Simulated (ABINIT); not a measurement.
## Run report: ZnSe, effective mass calculation (part 3 of 3)

The same run, continued: ZnSe (F-43m, 2 atoms in the cell); Kohn-Sham DFT of a periodic cell, PBE, spin-orbit coupling, JTH PAW PBE v2.0, no spin polarisation (ABINIT 10.8.3); cutoff 435.38 eV, 6×6×6 k-mesh, fixed occupations. The structure derives from an entry of the Crystallography Open Database.

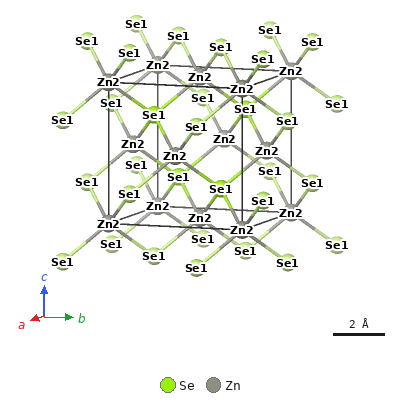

*The input geometry (ball-and-stick view of the cell 4 times as large as that of the calculation, set on its symmetry axes, seen slightly off an axis; neighbours outside the cell are drawn fainter; atoms are numbered from 1 in the order of the input).*

## What the program printed, continued
```
--------------------------------------------------------------------------------

 Initialisation of the first-order wave-functions :
  ireadwf=   0

--- !BeginCycle
iteration_state: {dtset: 3, }
solver: {iscf: -3, nstep: 200, nline: 4, wfoptalg: 10, }
tolerances: {tolwfr: 1.00E-20, }
...

     iter   2DEtotal(Ha)        deltaE(Ha) residm    vres2
-ETOT  1  -41.942318186711     -4.194E+01 3.050E-01 0.000E+00
 ETOT  2  -42.011939457692     -6.962E-02 2.545E-03 0.000E+00
 ETOT  3  -42.012588098401     -6.486E-04 2.710E-04 0.000E+00
 ETOT  4  -42.012602830687     -1.473E-05 4.291E-05 0.000E+00
 ETOT  5  -42.012603490956     -6.603E-07 6.900E-05 0.000E+00
 ETOT  6  -42.012603530116     -3.916E-08 2.120E-05 0.000E+00
 ETOT  7  -42.012603532531     -2.415E-09 3.860E-05 0.000E+00
 ETOT  8  -42.012603532681     -1.505E-10 1.192E-05 0.000E+00
 ETOT  9  -42.012603532691     -9.443E-12 2.285E-05 0.000E+00
 ETOT 10  -42.012603532691     -5.613E-13 6.972E-06 0.000E+00
[... 129 further cycles ...]
 ETOT  140  -42.012603532691     -1.421E-14 2.489E-19 0.000E+00
 ETOT  141  -42.012603532691      1.421E-14 4.822E-19 0.000E+00
 ETOT  142  -42.012603532691      0.000E+00 1.548E-19 0.000E+00
 ETOT  143  -42.012603532691      0.000E+00 2.997E-19 0.000E+00
 ETOT  144  -42.012603532691      7.105E-15 9.620E-20 0.000E+00
 ETOT  145  -42.012603532691     -2.132E-14 1.862E-19 0.000E+00
 ETOT  146  -42.012603532691      2.842E-14 5.981E-20 0.000E+00
 ETOT  147  -42.012603532691     -7.105E-15 1.157E-19 0.000E+00
 ETOT  148  -42.012603532691     -7.105E-15 3.718E-20 0.000E+00
 ETOT  149  -42.012603532691      0.000E+00 9.047E-21 0.000E+00

 At SCF step  149   max residual=  9.05E-21 < tolwfr=  1.00E-20 =>converged.
================================================================================

 ----iterations are completed or convergence reached----

 Mean square residual over all n,k,spin=   36.417E-22; max=  90.473E-22
 dfpt_looppert : ek2=    3.7169556127E+01
          f-sum rule ratio=    2.2216762520E+00
 Expectation of eigenvalue derivatives (hartree) for nkpt=   1  k points:
  (in case of degenerate eigenvalues, averaged derivative)
 kpt#   1, nband= 24, wtk=  1.00000, kpt=  0.0000  0.0000  0.0000 (reduced coord)
   0.00000    0.00000   -0.00000   -0.00000   -0.00000   -0.00000    0.00000    0.00000
  -0.00000   -0.00000   -0.00000   -0.00000   -0.00000   -0.00000   -0.00000   -0.00000
  -0.00000   -0.00000   -0.00000   -0.00000   -0.00000   -0.00000    0.00000    0.00000

 2DEtotal=   -0.4201260353E+02 Ha. Also 2DEtotal=   -0.114322118193E+04 eV
    (  non-var. 2DEtotal :   -4.2012603532E+01 Ha)

--------------------------------------------------------------------------------
 Perturbation wavevector (in red.coord.)   0.000000  0.000000  0.000000
 Perturbation : derivative vs k along direction   3
 The set of symmetries contains only one element for this perturbation.
 symkpt : not enough symmetry to change the number of k points.

--------------------------------------------------------------------------------

--------------------------------------------------------------------------------

 Initialisation of the first-order wave-functions :
  ireadwf=   0

--- !BeginCycle
iteration_state: {dtset: 3, }
solver: {iscf: -3, nstep: 200, nline: 4, wfoptalg: 10, }
tolerances: {tolwfr: 1.00E-20, }
...

     iter   2DEtotal(Ha)        deltaE(Ha) residm    vres2
-ETOT  1  -41.950316587239     -4.195E+01 3.050E-01 0.000E+00
 ETOT  2  -42.012119079585     -6.180E-02 2.553E-03 0.000E+00
 ETOT  3  -42.012592589184     -4.735E-04 3.044E-04 0.000E+00
 ETOT  4  -42.012603010842     -1.042E-05 9.354E-05 0.000E+00
 ETOT  5  -42.012603501489     -4.906E-07 8.582E-05 0.000E+00
 ETOT  6  -42.012603529611     -2.812E-08 4.711E-05 0.000E+00
 ETOT  7  -42.012603531286     -1.675E-09 4.754E-05 0.000E+00
 ETOT  8  -42.012603531387     -1.009E-10 2.639E-05 0.000E+00
 ETOT  9  -42.012603531393     -6.146E-12 2.779E-05 0.000E+00
 ETOT 10  -42.012603531394     -3.624E-13 1.530E-05 0.000E+00
[... 129 further cycles ...]
 ETOT  140  -42.012603531394      0.000E+00 2.717E-19 0.000E+00
 ETOT  141  -42.012603531394     -7.105E-15 5.083E-19 0.000E+00
 ETOT  142  -42.012603531394     -1.421E-14 1.690E-19 0.000E+00
 ETOT  143  -42.012603531394      1.421E-14 3.161E-19 0.000E+00
 ETOT  144  -42.012603531394      7.105E-15 1.051E-19 0.000E+00
 ETOT  145  -42.012603531394     -7.105E-15 1.966E-19 0.000E+00
 ETOT  146  -42.012603531394      7.105E-15 6.539E-20 0.000E+00
 ETOT  147  -42.012603531394     -7.105E-15 1.223E-19 0.000E+00
 ETOT  148  -42.012603531394      7.105E-15 4.067E-20 0.000E+00
 ETOT  149  -42.012603531394      0.000E+00 9.593E-21 0.000E+00

 At SCF step  149   max residual=  9.59E-21 < tolwfr=  1.00E-20 =>converged.
================================================================================

 ----iterations are completed or convergence reached----

 Mean square residual over all n,k,spin=   48.841E-22; max=  95.933E-22
 dfpt_looppert : ek2=    3.7169556127E+01
          f-sum rule ratio=    2.2216762519E+00
 Expectation of eigenvalue derivatives (hartree) for nkpt=   1  k points:
  (in case of degenerate eigenvalues, averaged derivative)
 kpt#   1, nband= 24, wtk=  1.00000, kpt=  0.0000  0.0000  0.0000 (reduced coord)
  -0.00000   -0.00000    0.00000    0.00000    0.00000    0.00000   -0.00000   -0.00000
   0.00000    0.00000    0.00000    0.00000    0.00000    0.00000    0.00000    0.00000
   0.00000    0.00000   -0.00000   -0.00000    0.00000    0.00000    0.00000    0.00000

 2DEtotal=   -0.4201260353E+02 Ha. Also 2DEtotal=   -0.114322118189E+04 eV
    (  non-var. 2DEtotal :   -4.2012603532E+01 Ha)

 CALCULATION OF EFFECTIVE MASSES
 NOTE : Additional infos (eff. mass eigenvalues, eigenvectors and, if degenerate, average mass) are available in stdout.

--- !WARNING
message: |
    Effective masses calculations require given k-point(s) to be band extrema for given bands, but max abs gradient of band(s) was found to be greater than 1e-5. Abinit will continue anyway.
...

--- !WARNING
message: |
    Effective masses calculations require given k-point(s) to be band extrema for given bands, but max abs gradient of band(s) was found to be greater than 1e-5. Abinit will continue anyway.
...

--- !WARNING
message: |
    Effective masses calculations require given k-point(s) to be band extrema for given bands, but max abs gradient of band(s) was found to be greater than 1e-5. Abinit will continue anyway.
...

 COMMENTS:
 - At k-point ( 0.000, 0.000, 0.000), bands    15 through    18
   are DEGENERATE (effective mass tensor is therefore not defined).
   See Section IIIB Eqs. (67)-(70) and Appendix E of PRB 93 205147 (2016).
 - Angular average effective mass for Frohlich model is to be averaged over degenerate bands. See later.
 - Associated theta integrals calculated with ntheta=     60 points.

 K-point ( 0.000, 0.000, 0.000) | band =    15
 Transport equivalent effective mass tensor:
             -0.1164953035             -0.0000000000             -0.0000000000
             -0.0000000000             -0.1164953035              0.0000000000
             -0.0000000000              0.0000000000             -0.1164953035
 Transport equivalent effective mass tensor eigenvalues:
             -0.1164953035             -0.1164953035             -0.1164953034
 Angular average effective mass 1/(<1/m>)=  -0.1154232496
 Angular average effective mass for Frohlich model (<m**0.5>)**2=  -0.1154969170
 Effective masses along directions: (cart. coord. / red. coord. -> eff. mass)
    1:   1.000000  0.000000  0.000000 /   0.000000  0.707107  0.707107 ->  -0.1240270689
    2:   0.000000  1.000000  0.000000 /   0.707107  0.000000  0.707107 ->  -0.1240270689
    3:   0.000000  0.000000  1.000000 /   0.707107  0.707107  0.000000 ->  -0.1240270689
    4:   0.707107  0.707107  0.000000 /   0.408248  0.408248  0.816497 ->  -0.1135123996
    5:   0.577350  0.577350  0.577350 /   0.577350  0.577350  0.577350 ->  -0.1107589455

 K-point ( 0.000, 0.000, 0.000) | band =    16
 Transport equivalent effective mass tensor:
             -0.1164953035             -0.0000000000             -0.0000000000
             -0.0000000000             -0.1164953035              0.0000000000
             -0.0000000000              0.0000000000             -0.1164953035
 Transport equivalent effective mass tensor eigenvalues:
             -0.1164953035             -0.1164953035             -0.1164953035
 Angular average effective mass 1/(<1/m>)=  -0.1154232496
 Angular average effective mass for Frohlich model (<m**0.5>)**2=  -0.1154969170
 Effective masses along directions: (cart. coord. / red. coord. -> eff. mass)
    1:   1.000000  0.000000  0.000000 /   0.000000  0.707107  0.707107 ->  -0.1240270689
    2:   0.000000  1.000000  0.000000 /   0.707107  0.000000  0.707107 ->  -0.1240270689
    3:   0.000000  0.000000  1.000000 /   0.707107  0.707107  0.000000 ->  -0.1240270689
    4:   0.707107  0.707107  0.000000 /   0.408248  0.408248  0.816497 ->  -0.1135123996
    5:   0.577350  0.577350  0.577350 /   0.577350  0.577350  0.577350 ->  -0.1107589455

 K-point ( 0.000, 0.000, 0.000) | band =    17
 Transport equivalent effective mass tensor:
             -1.3475900680             -0.0000000001             -0.0000000000
             -0.0000000001             -1.3475900678              0.0000000000
             -0.0000000000              0.0000000000             -1.3475900679
 Transport equivalent effective mass tensor eigenvalues:
             -1.3475900680             -1.3475900679             -1.3475900678
 Angular average effective mass 1/(<1/m>)=  -0.8735051131
 Angular average effective mass for Frohlich model (<m**0.5>)**2=  -0.9034702808
 Effective masses along directions: (cart. coord. / red. coord. -> eff. mass)
    1:   1.000000  0.000000  0.000000 /   0.000000  0.707107  0.707107 ->  -0.5727958449
    2:   0.000000  1.000000  0.000000 /   0.707107  0.000000  0.707107 ->  -0.5727958448
    3:   0.000000  0.000000  1.000000 /   0.707107  0.707107  0.000000 ->  -0.5727958449
    4:   0.707107  0.707107  0.000000 /   0.408248  0.408248  0.816497 ->  -1.0010325559
    5:   0.577350  0.577350  0.577350 /   0.577350  0.577350  0.577350 ->  -1.2821126654

 K-point ( 0.000, 0.000, 0.000) | band =    18
 Transport equivalent effective mass tensor:
             -1.3475900680             -0.0000000001             -0.0000000000
             -0.0000000001             -1.3475900679              0.0000000001
             -0.0000000000              0.0000000001             -1.3475900680
 Transport equivalent effective mass tensor eigenvalues:
             -1.3475900681             -1.3475900680             -1.3475900678
 Angular average effective mass 1/(<1/m>)=  -0.8735051132
 Angular average effective mass for Frohlich model (<m**0.5>)**2=  -0.9034702809
 Effective masses along directions: (cart. coord. / red. coord. -> eff. mass)
    1:   1.000000  0.000000  0.000000 /   0.000000  0.707107  0.707107 ->  -0.5727958450
    2:   0.000000  1.000000  0.000000 /   0.707107  0.000000  0.707107 ->  -0.5727958449
    3:   0.000000  0.000000  1.000000 /   0.707107  0.707107  0.000000 ->  -0.5727958450
    4:   0.707107  0.707107  0.000000 /   0.408248  0.408248  0.816497 ->  -1.0010325560
    5:   0.577350  0.577350  0.577350 /   0.577350  0.577350  0.577350 ->  -1.2821126654

 Angular average effective mass for Frohlich model, averaged over degenerate bands.
 Value of     (<<m**0.5>>)**2 =     4.162565E-01
 Absolute Value of <<m**0.5>> =     6.451795E-01

 COMMENTS:
 - At k-point ( 0.000, 0.000, 0.000), bands    19 through    20
   are DEGENERATE (effective mass tensor is therefore not defined).
   See Section IIIB Eqs. (67)-(70) and Appendix E of PRB 93 205147 (2016).
 - Angular average effective mass for Frohlich model is to be averaged over degenerate bands. See later.
 - Associated theta integrals calculated with ntheta=     60 points.

 K-point ( 0.000, 0.000, 0.000) | band =    19
 Transport equivalent effective mass tensor:
              0.0937454830              0.0000000000             -0.0000000000
              0.0000000000              0.0937454830             -0.0000000000
             -0.0000000000             -0.0000000000              0.0937454830
 Transport equivalent effective mass tensor eigenvalues:
              0.0937454830              0.0937454830              0.0937454830
 Angular average effective mass 1/(<1/m>)=   0.0937454830
 Angular average effective mass for Frohlich model (<m**0.5>)**2=   0.0937454830
 Effective masses along directions: (cart. coord. / red. coord. -> eff. mass)
    1:   1.000000  0.000000  0.000000 /   0.000000  0.707107  0.707107 ->   0.0937454830
    2:   0.000000  1.000000  0.000000 /   0.707107  0.000000  0.707107 ->   0.0937454830
    3:   0.000000  0.000000  1.000000 /   0.707107  0.707107  0.000000 ->   0.0937454830
    4:   0.707107  0.707107  0.000000 /   0.408248  0.408248  0.816497 ->   0.0937454830
    5:   0.577350  0.577350  0.577350 /   0.577350  0.577350  0.577350 ->   0.0937454830

 K-point ( 0.000, 0.000, 0.000) | band =    20
 Transport equivalent effective mass tensor:
              0.0937454830              0.0000000000             -0.0000000000
              0.0000000000              0.0937454830             -0.0000000000
             -0.0000000000             -0.0000000000              0.0937454830
 Transport equivalent effective mass tensor eigenvalues:
              0.0937454830              0.0937454830              0.0937454830
 Angular average effective mass 1/(<1/m>)=   0.0937454830
 Angular average effective mass for Frohlich model (<m**0.5>)**2=   0.0937454830
 Effective masses along directions: (cart. coord. / red. coord. -> eff. mass)
    1:   1.000000  0.000000  0.000000 /   0.000000  0.707107  0.707107 ->   0.0937454830
    2:   0.000000  1.000000  0.000000 /   0.707107  0.000000  0.707107 ->   0.0937454830
    3:   0.000000  0.000000  1.000000 /   0.707107  0.707107  0.000000 ->   0.0937454830
    4:   0.707107  0.707107  0.000000 /   0.408248  0.408248  0.816497 ->   0.0937454830
    5:   0.577350  0.577350  0.577350 /   0.577350  0.577350  0.577350 ->   0.0937454830

 Angular average effective mass for Frohlich model, averaged over degenerate bands.
 Value of     (<<m**0.5>>)**2 =     9.374548E-02
 Absolute Value of <<m**0.5>> =     3.061788E-01

 END OF EFFECTIVE MASSES SECTION

================================================================================

 ---- first-order wavefunction calculations are completed ----

 respfn : d/dk was computed, but no 2DTE, so no DDB output.

== END DATASET(S) ==============================================================
================================================================================

 -outvars: echo values of variables after computation  --------
            acell      7.5732633804E+00  7.5732633804E+00  7.5732633804E+00 Bohr
           etotal1    -7.3940872762E+01
           etotal3    -4.2012603531E+01
            fcart1    -0.0000000000E+00 -0.0000000000E+00 -0.0000000000E+00
                      -0.0000000000E+00 -0.0000000000E+00 -0.0000000000E+00
            rprim      0.0000000000E+00  7.0710678120E-01  7.0710678120E-01
                       7.0710678120E-01  0.0000000000E+00  7.0710678120E-01
                       7.0710678120E-01  7.0710678120E-01  0.0000000000E+00
           strten1    -6.3053486898E-05 -6.3053486898E-05 -6.3053486898E-05
                       0.0000000000E+00  0.0000000000E+00  0.0000000000E+00
           xangst      4.2506999972E+00  4.2506999972E+00  4.2506999972E+00
                       0.0000000000E+00  0.0000000000E+00  0.0000000000E+00
             xred      7.5000000000E-01  7.5000000000E-01  7.5000000000E-01
                       0.0000000000E+00  0.0000000000E+00  0.0000000000E+00
 Calculation completed.
```

This output came from the following input.

## The input
```
ndtset 3

pp_dirpath "./"
pseudos "Se.GGA_PBE-JTH.xml, Zn.GGA_PBE-JTH.xml"

acell 7.5732633804 7.5732633804 7.5732633804
rprim
     0.0000000000     0.7071067812     0.7071067812
     0.7071067812     0.0000000000     0.7071067812
     0.7071067812     0.7071067812     0.0000000000
ntypat 2
znucl 34 30
natom 2
typat 1 2
xred
            3/4            3/4            3/4
            0.0            0.0            0.0

ecut 16.0
pawecutdg 32.0

ixc 11

occopt 1

nspinor 2
nspden 1
pawspnorb 1

nstep 80
diemac 6.0

iomode 3
prteig 0
prtebands 0

kptopt1 4
ngkpt1 6 6 6
nshiftk1 1
shiftk1 0.0 0.0 0.0
nband1 18
tolvrs1 1.0e-11
prtden1 1
prtwf1 0

kptopt2 0
nkpt2 1
kpt2
  0.0 0.0 0.0
istwfk2 1*1
nband2 24
getden2 1
kptopt3 0
nkpt3 1
kpt3
  0.0 0.0 0.0
istwfk3 1*1
nband3 24
getden3 1

iscf2 -2
nbdbuf2 2
tolwfr2 1.0e-20
nstep2 200

iscf3 -3
getwfk3 2
rfelfd3 2
rfdir3 1 1 1
nqpt3 1
qpt3 0.0 0.0 0.0
tolwfr3 1.0e-20
nbdbuf3 2
nstep3 200
efmas3 1
efmas_bands3 15 20
efmas_calc_dirs3 1
efmas_n_dirs3 5
efmas_dirs3
  1 0 0
  0 1 0
  0 0 1
  1 1 0
  1 1 1
efmas_ntheta3 60
prtwf3 0
prtden3 0
prtpot3 0
```

Launch command:
```bash
abinit run.abi > log 2>&1
```

## Summary

```csv
quantity,value
outcome,converged
space group (tolerance 0.01 Å),F-43m (216)
electrons treated,18
free energy,−2012.0336 eV
Fermi energy,2.714 eV
pressure,1.86 GPa
largest force (length of the vector),under 0.001 eV/Å
hardware,"1 thread of Intel Xeon @ 2.50GHz (Skylake/Cascade Lake), 189 GiB of memory available, shared host"
wall time,5.6 min
peak memory,0.15 GiB
```

Points of doubt noted for this run: cutoff too low for stress.
